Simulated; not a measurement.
Geometry relaxation of AlNi3 (part 2 of 2)

Continued. System: AlNi3 (P4/mmm, 4 atoms in the cell). Method: DFT PBE, scalar-relativistic, plane waves, PAW, spin-polarised; cutoff 420 eV, 14×14×14 k-mesh, Gaussian smearing of 0.1 eV, collinear spins. The structure derives from a Materials Project entry. It belongs to a series of runs on one base structure; here: biaxial strain in the a-b plane, c and atoms relaxed: +1.0 %.

Geometry of the input (Å; fractional positions):
```
3.6023  0.0000  0.0000
0.0000  3.6023  0.0000
0.0000  0.0000  3.5453
Al 0.0000  0.0000  0.0000
Ni 0.0000  0.5000  0.5000
Ni 0.5000  0.0000  0.5000
Ni 0.5000  0.5000  0.0000
```

### Output, continued
```
SCF iter   1: F=—  HF=-18058.393780 eV  |F-HF|=—  |Δ(HF+E_count)|=         —  Δρ=8.79e-6 (↑5.37e-6 ↓8.79e-6)  dr2=4.76e-8  dr2_m=2.10e-9  M=0.738 μB ∫|m|=0.936 μB  β_m=0.65  ethr=5.79e-9  ⟨swp⟩=4.0  Hψ=129341  notcnv=0
SCF iter   2: F=—  HF=-18058.393780 eV  |F-HF|=—  |Δ(HF+E_count)|=   1.10e-9  Δρ=3.12e-6 (↑3.12e-6 ↓2.77e-6)  dr2=8.36e-9  dr2_m=7.94e-11  M=0.738 μB ∫|m|=0.936 μB  β_m=0.50  ethr=8.36e-11  ⟨swp⟩=2.0  Hψ=31905  notcnv=0
SCF iter   3: F=—  HF=-18058.393780 eV  |F-HF|=—  |Δ(HF+E_count)|=   1.48e-8  Δρ=3.77e-6 (↑3.77e-6 ↓3.70e-6)  dr2=1.44e-8  dr2_m=1.42e-11  M=0.738 μB ∫|m|=0.936 μB  β_m=0.41  ethr=1.47e-11  ⟨swp⟩=2.0  Hψ=35745  notcnv=0
SCF iter   4: F=—  HF=-18058.393780 eV  |F-HF|=—  |Δ(HF+E_count)|=   4.00e-9  Δρ=1.20e-6 (↑6.91e-7 ↓1.20e-6)  dr2=1.03e-9  dr2_m=5.07e-11  M=0.738 μB ∫|m|=0.936 μB  β_m=0.49  ethr=1.47e-11  ⟨swp⟩=2.0  Hψ=30906  notcnv=0
SCF iter   5: F=—  HF=-18058.393780 eV  |F-HF|=—  |Δ(HF+E_count)|=   4.79e-9  Δρ=1.32e-6 (↑3.84e-7 ↓1.32e-6)  dr2=7.88e-10  dr2_m=1.28e-10  M=0.738 μB ∫|m|=0.936 μB  β_m=0.63  ethr=1.81e-12  ⟨swp⟩=2.0  Hψ=29319  notcnv=0
SCF iter   6: F=—  HF=-18058.393780 eV  |F-HF|=—  |Δ(HF+E_count)|=   2.74e-9  Δρ=9.58e-7 (↑4.03e-7 ↓9.58e-7)  dr2=3.35e-10  dr2_m=1.26e-10  M=0.738 μB ∫|m|=0.936 μB  β_m=0.82  ethr=1.38e-12  ⟨swp⟩=2.0  Hψ=29399  notcnv=0
SCF iter   7: F=—  HF=-18058.393780 eV  |F-HF|=—  |Δ(HF+E_count)|=   2.44e-9  Δρ=2.70e-7 (↑1.68e-7 ↓2.70e-7)  dr2=4.79e-11  dr2_m=7.22e-12  M=0.738 μB ∫|m|=0.936 μB  β_m=0.83  ethr=1.00e-12  ⟨swp⟩=2.0  Hψ=35621  notcnv=0
SCF iter   8: F=—  HF=-18058.393780 eV  |F-HF|=—  |Δ(HF+E_count)|=  1.46e-11  Δρ=1.29e-7 (↑7.80e-8 ↓1.29e-7)  dr2=1.44e-11  dr2_m=4.25e-13  M=0.738 μB ∫|m|=0.936 μB  β_m=0.88  ethr=1.00e-12  ⟨swp⟩=1.0  Hψ=20163  notcnv=0
SCF iter   9: F=—  HF=-18058.393780 eV  |F-HF|=—  |Δ(HF+E_count)|=  4.37e-11  Δρ=1.68e-8 (↑1.16e-8 ↓1.68e-8)  dr2=3.10e-13  dr2_m=6.74e-15  M=0.738 μB ∫|m|=0.936 μB  β_m=0.87  ethr=1.00e-12  ⟨swp⟩=1.0  Hψ=20160  notcnv=0
SCF iter  10: F=-18058.393780 eV  HF=-18058.393780 eV  |F-HF|=7.28e-12  |Δ(HF+E_count)|=  3.64e-12  Δρ=3.41e-8 (↑2.00e-8 ↓3.41e-8)  dr2=9.42e-13  dr2_m=2.33e-14  M=0.738 μB ∫|m|=0.936 μB  ethr=1.00e-12  ⟨swp⟩=3.1  Hψ=75549  notcnv=0
SCF 5 converged in 10 iterations: F = -18058.393780 eV  dr2 = 9.42e-13
relax step   5: F+E_penalty+E_count = -18058.39378007 eV  Δ(F+E_penalty+E_count) = +1.027e-4 eV  max|allowed force component| = 6.202e-29 eV/Å  Δτ_max = 0.0000 Å  P = -1.316 GPa  Ω = 45.714 Å³  fix = [a, b, gamma]  reactions: a -1.975, b -1.975 GPa  stress off target by 3.89e-3 GPa on what of the cell is left free  SCF on the basis re-selected at this cell (its energy is not comparable with the rows above)  (10 SCF iters)
```

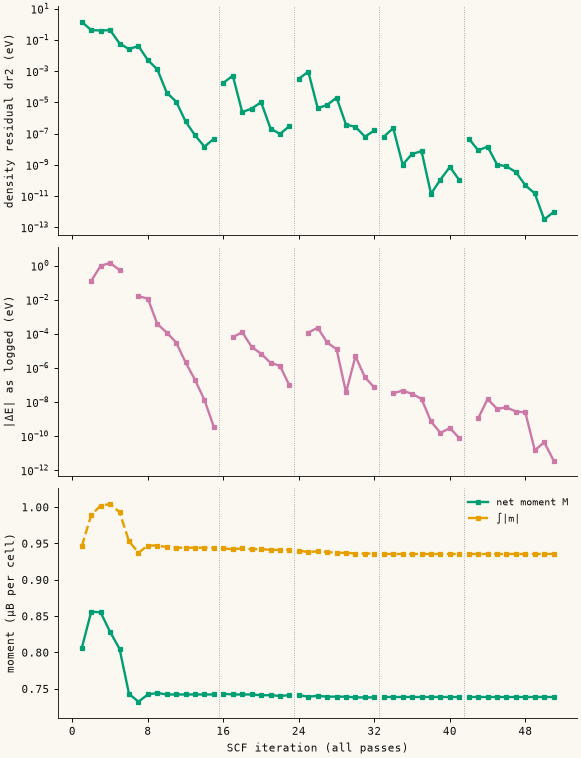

**Figure 1.** Convergence of the self-consistent field: density residual dr2, size of the energy change and magnetic moment against the SCF iteration. The dotted lines part the SCF passes of the relaxation: geometry steps, rejected trials and re-solves on a re-selected basis. The 5 passes take 8 to 15 iterations each, 51 in all. The net moment goes from 0.8 to 0.7 μB per cell.

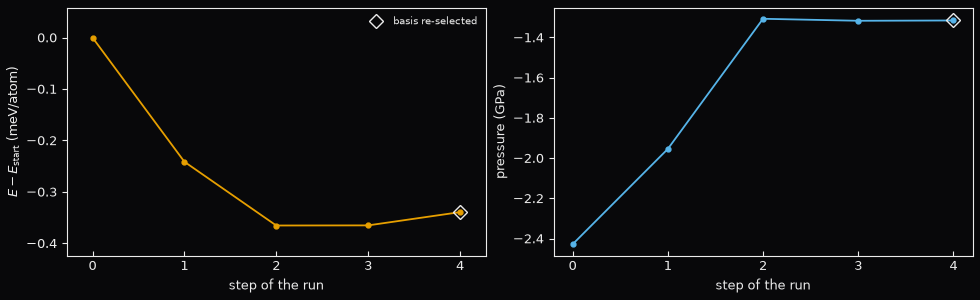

**Figure 2.** Progress of the relaxation, step by step (the first geometry is step 0 here and step 1 in the log).

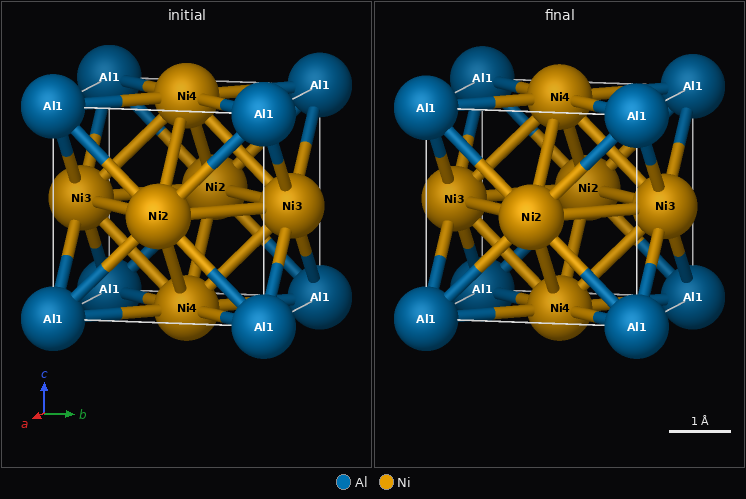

**Figure 3.** Before (left) and after (right) the relaxation, at one scale (ball-and-stick view of the cell of the calculation, seen slightly off an axis). Over 3 geometry steps the energy falls by 0.4 meV per atom. All forces vanish by symmetry, so only the cell relaxes. The pressure goes from −2.43 to −1.32 GPa. The atoms keep their places relative to the cell (all moves are under 0.005 Å). The drawn cell changes as follows: a = b stay at 3.602 Å, c 3.545 → 3.523 Å (−0.6 %); the volume changes by −0.6 %. Among the contacts that change: Al1–Ni2 2.527 → 2.519 Å, Ni2–Ni4 2.527 → 2.519 Å. The space group, which depends on the tolerance, stays P4/mmm (No. 123). A last SCF at the same geometry on a re-selected plane-wave basis shifts the energy by +0.0 meV per atom. (Atoms are counted from 1 in the order of the input.)

```
basis re-selected at this cell: Δ(F+E_penalty+E_count) = +1.027e-4 eV, ΔP = +0.001 GPa vs the last step (what re-selecting the basis moved, of the pressure what is left beyond the Pulay correction that the steps carried, after the strain that the cell walked since its last selection, with what the two solves' SCF thresholds leave and, on support functions, any second-order correction that the steps lacked; it is no measure of the basis error at this ecutwfc). This SCF's stress stands 3.89e-3 GPa from its target on what of the cell is left free (relax.cell.stress_tol is 1.50e-2 GPa) and its largest allowed force component is 6.20e-29 eV/Å (relax.f_tol is 8.00e-3 eV/Å): within both
SCF converged after 10 iterations
Magnetization: 0.7380 μB (28.8690 up, 28.1310 down)
Absolute magnetization: 0.9367 μB (∫|ρ↑−ρ↓|, with the PAW one-centre terms)
Spin contamination: 0.0117 ħ² per cell (⟨S²⟩ above its minimum at these occupations)
Per-site moments (μB) at R_I (Å): [(-0.017411413375794504, 1.0391927361499729), (0.27050889920072746, 1.0391927361499729), (0.27050889920072785, 1.0391927361499729), (0.2843753263526062, 1.0391927361499729)]
Free energy (F): -18058.393780 eV
Harris-Foulkes:  -18058.393780 eV  (|F-HF|=7.28e-12)
Internal energy: -18058.377293 eV  (E = F + TS)
E sigma→0 (E₀):  -18058.385536 eV
Entropy (-TS):   -0.016487 eV (-4.122 meV/atom)
Fermi energy:    15.596871 eV
--- Per-component energies (eV) ---
  E_band       = -945.838388
  E_kinetic    = 875.629686
  E_local      = -12069.016280  (includes V_loc(G=0)·N_el)
  E_nonlocal   = 1918.109874
  E_hartree    = 5137.066292
  E_xc         = -296.019243
  E_vxc        = -359.492728  (∫ρ·V_xc dr)
  E_paw        = -5359.530005  (= ΣΔE_a)
  E_vpaw       = -1585.203101  (= ΣTr[D̂ρ^β])
  E_aug_tail   = 0.001470  (compensation charges beyond the density's cutoff)
  E_ewald      = -8264.619087
  E_smearing   = -0.016487  (= −TS)
  E_closure    = -0.000000  (closes the sum)
  Σ components = -18058.393780   (vs F -18058.393780, Δ=0.00e0)
--- Forces (eV/Å), atoms counted from 1 ---
  atom   1  Al    -0.00000000     0.00000000     0.00000000
  atom   2  Ni     0.00000000    -0.00000000     0.00000000
  atom   3  Ni     0.00000000     0.00000000     0.00000000
  atom   4  Ni     0.00000000     0.00000000     0.00000000
  max |Σ_I F_I| component: 1.56e-28 eV/Å
--- Stress (GPa, compression-positive) ---
       -1.975242       0.000000       0.000000
        0.000000      -1.975242       0.000000
        0.000000       0.000000       0.003887
  P = ⅓ Tr σ = -1.3155 GPa (-13.155 kbar)
--- Band table (eV; the first three rows and the last of 576) ---
  k-point 0 ↑: bands = ["-87.5309", "-87.5087", "-87.4941", "-47.9740", "-47.9740", "-47.9706", "-47.9042", "-47.8998", "-47.8998", "-47.8471", "-47.8471", "-47.8410", "5.6672", "11.3189", "11.9679", "12.0032", "12.3171", "12.3335", "12.3335", "14.1989", "14.1989", "14.2816", "14.9786", "15.0791", "15.3236", "15.4378", "15.5166", "15.5166", "16.2545", "16.2545", "16.7304", "21.8754", "22.0850", "22.8012", "27.5402"]
  k-point 1 ↑: bands = ["-87.5306", "-87.5087", "-87.4943", "-47.9732", "-47.9732", "-47.9691", "-47.9042", "-47.8997", "-47.8997", "-47.8480", "-47.8480", "-47.8427", "5.7310", "11.3421", "11.9672", "12.0085", "12.3325", "12.3425", "12.3425", "14.1602", "14.1602", "14.2650", "14.9803", "15.0472", "15.3017", "15.3330", "15.3330", "15.4379", "16.4376", "16.5226", "16.5226", "21.8748", "22.1856", "23.1493", "27.3724"]
  k-point 2 ↑: bands = ["-87.5299", "-87.5087", "-87.4950", "-47.9706", "-47.9706", "-47.9649", "-47.9045", "-47.8995", "-47.8995", "-47.8508", "-47.8508", "-47.8474", "5.9212", "11.3907", "11.8575", "12.1270", "12.3685", "12.3685", "12.3773", "14.0533", "14.0533", "14.2170", "14.9437", "14.9843", "15.0507", "15.0507", "15.2369", "15.4381", "15.7965", "17.0535", "17.0535", "21.8731", "22.3042", "24.1517", "26.5301"]
  k-point 287 ↓: bands = ["-87.1749", "-87.1749", "-87.1414", "-47.6657", "-47.6490", "-47.6490", "-47.6172", "-47.5659", "-47.5325", "-47.5325", "-47.4705", "-47.4408", "10.0411", "11.8695", "11.8695", "11.8735", "13.4579", "13.5380", "13.5380", "13.7906", "13.8666", "13.8666", "14.4549", "14.4549", "14.4933", "14.6776", "14.7849", "15.3437", "15.7009", "15.7009", "15.7507", "18.9823", "19.6728", "19.6728", "19.7913"]
--- Relaxed structure (4 steps of the walk, 4 accepted, 1 SCFs on fresh bases) ---
  F+E_penalty+E_count = -18058.39378007 eV   max|allowed force component| = 6.202e-29 eV/Å   (the final SCF, on the basis selected at the relaxed cell)
  cell:  # Å, volume = 45.7142 Å³
    - [3.6023456716, 0.0, 0.0]
    - [0.0, 3.6023456716, 0.0]
    - [0.0, 0.0, 3.522739141542948]
  atoms:
    - { symbol: Al, position: [-1.3052543730402517e-38, -2.9630563303169356e-47, 0.0] }
    - { symbol: Ni, position: [3.9157630780938215e-38, 0.5, 0.49999999999999994] }
    - { symbol: Ni, position: [0.5, 3.7987901670729944e-48, 0.49999999999999994] }
    - { symbol: Ni, position: [0.5, 0.5, 0.0] }
--- Löwdin populations: 4 sites ---
  site symbol       q [e]    m [muB]
     0     Al      3.5613    -0.0478
     1     Ni     17.6217     0.2672
     2     Ni     17.6217     0.2672
     3     Ni     17.6230     0.2812
  spilling = 0.010039 (of n_electrons = 57.000000)
```

### File populations.tsv
```
# site	symbol	l	j	q_up	q_dn
# orbitals = lowdin
# n_electrons = 57.000000
# spilling = 0.010039
0	Al	0_3S	-	0.586538	0.585216
0	Al	1_3P	-	1.170233	1.219306
1	Ni	0_3S	-	0.994012	0.994113
1	Ni	0_4S	-	0.362630	0.369109
1	Ni	1_3P	-	2.997340	2.997448
1	Ni	2_3D	-	4.590506	4.316574
2	Ni	0_3S	-	0.994012	0.994113
2	Ni	0_4S	-	0.362630	0.369109
2	Ni	1_3P	-	2.997340	2.997448
2	Ni	2_3D	-	4.590506	4.316574
3	Ni	0_3S	-	0.994374	0.994472
3	Ni	0_4S	-	0.366423	0.373043
3	Ni	1_3P	-	2.997537	2.997638
3	Ni	2_3D	-	4.593800	4.305735
```

### Trajectory as extended XYZ (Å, eV, eV/Å), 5 frames, from step=1 to step=5
```
4
Lattice="3.6023 0.0000 0.0000 0.0000 3.6023 0.0000 0.0000 0.0000 3.5453" Properties=species:S:1:pos:R:3:forces:R:3 step=1 energy=-18058.39242 pressure_GPa=-2.43
Al    0.0000    0.0000    0.0000    0.0000   0.0000   0.0000
Ni    0.0000    1.8012    1.7726    0.0000   0.0000   0.0000
Ni    1.8012    0.0000    1.7726    0.0000   0.0000   0.0000
Ni    1.8012    1.8012    0.0000    0.0000   0.0000   0.0000
4
Lattice="3.6023 0.0000 0.0000 0.0000 3.6023 0.0000 0.0000 0.0000 3.5355" Properties=species:S:1:pos:R:3:forces:R:3 step=2 energy=-18058.39339 pressure_GPa=-1.95
Al    0.0000    0.0000    0.0000    0.0000   0.0000   0.0000
Ni    0.0000    1.8012    1.7678    0.0000   0.0000   0.0000
Ni    1.8012    0.0000    1.7678    0.0000   0.0000   0.0000
Ni    1.8012    1.8012    0.0000    0.0000   0.0000   0.0000
4
Lattice="3.6023 0.0000 0.0000 0.0000 3.6023 0.0000 0.0000 0.0000 3.5225" Properties=species:S:1:pos:R:3:forces:R:3 step=3 energy=-18058.39388 pressure_GPa=-1.31
Al    0.0000    0.0000    0.0000    0.0000   0.0000   0.0000
Ni    0.0000    1.8012    1.7613    0.0000   0.0000   0.0000
Ni    1.8012    0.0000    1.7613    0.0000   0.0000   0.0000
Ni    1.8012    1.8012    0.0000    0.0000   0.0000   0.0000
4
Lattice="3.6023 0.0000 0.0000 0.0000 3.6023 0.0000 0.0000 0.0000 3.5227" Properties=species:S:1:pos:R:3:forces:R:3 step=4 energy=-18058.39388 pressure_GPa=-1.32
Al    0.0000    0.0000    0.0000    0.0000   0.0000   0.0000
Ni    0.0000    1.8012    1.7614    0.0000   0.0000   0.0000
Ni    1.8012    0.0000    1.7614    0.0000   0.0000   0.0000
Ni    1.8012    1.8012    0.0000    0.0000   0.0000   0.0000
4
Lattice="3.6023 0.0000 0.0000 0.0000 3.6023 0.0000 0.0000 0.0000 3.5227" Properties=species:S:1:pos:R:3:forces:R:3 step=5 energy=-18058.39378 pressure_GPa=-1.32
Al    0.0000    0.0000    0.0000    0.0000   0.0000   0.0000
Ni    0.0000    1.8012    1.7614    0.0000   0.0000   0.0000
Ni    1.8012    0.0000    1.7614    0.0000   0.0000   0.0000
Ni    1.8012    1.8012    0.0000    0.0000   0.0000   0.0000
```

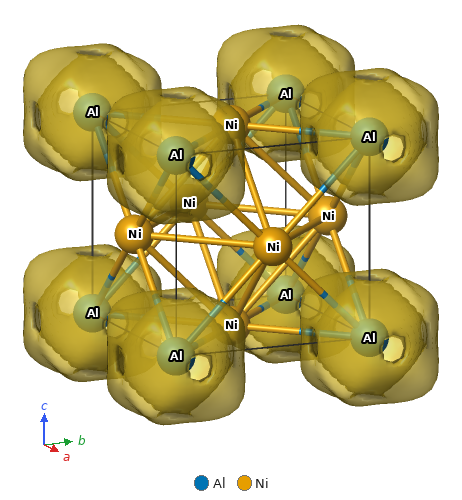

**Figure 4.** Isosurface of the electron localisation function at 0.45 (yellow), seen slightly off an axis. Core shells and regions of very low density are left out. Sticks mark near contacts. The outline is the cell set on symmetry axes. Profiles from the grid: Al–Ni (2.52 Å): the ELF is about 0.40 at the midpoint (metallic bonding. Ni–Ni (2.52 Å): the ELF is about 0.25 at the midpoint; no localised pair between them. The fields are those of the smooth PAW valence density.

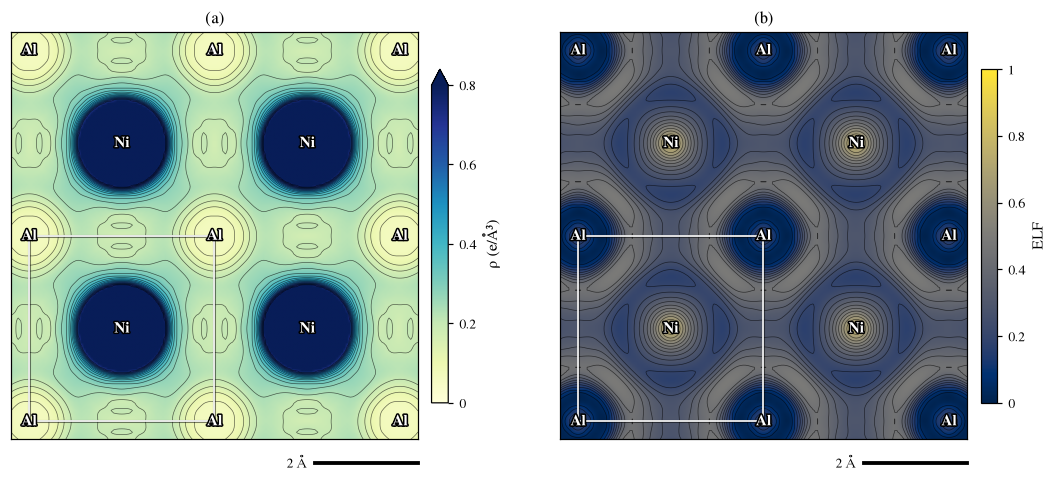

**Figure 5.** (a) valence pseudo-density; (b) electron localisation function on the (001) plane of the conventional cell. Al–Ni (2.55 Å): the density is about 0.28 e/Å³ at the midpoint; the ELF is about 0.40 at the midpoint, which marks nearly free electrons, as in a simple metal. Away from the nuclei the density in this plane falls to 0.17 e/Å³ at its lowest. The strong features right at Ni lie inside the PAW spheres (semicore, d or f shells) and say nothing about bonding.

### Key numbers

```tsv
quantity	value
outcome	converged
space group (tolerance 0.01 Å)	P4/mmm (123)
electrons treated	57
free energy	−18058.3938 eV
Fermi energy	15.597 eV
gap on the k-point mesh	none (metallic)
net moment of the cell	0.74 μB
integrated absolute moment	0.94 μB
pressure	−1.32 GPa
final volume	45.71 Å³
largest force (length of the vector) at the end	under 0.001 eV/Å
final cell	a = 3.602 Å, b = 3.602 Å, c = 3.523 Å, α = 90.00°, β = 90.00°, γ = 90.00°
hardware	1 thread of Oxide Virtual Turin-like (Zen 5), 32 GiB of memory available, shared host
wall time	4.2 min
peak memory	0.93 GiB
```
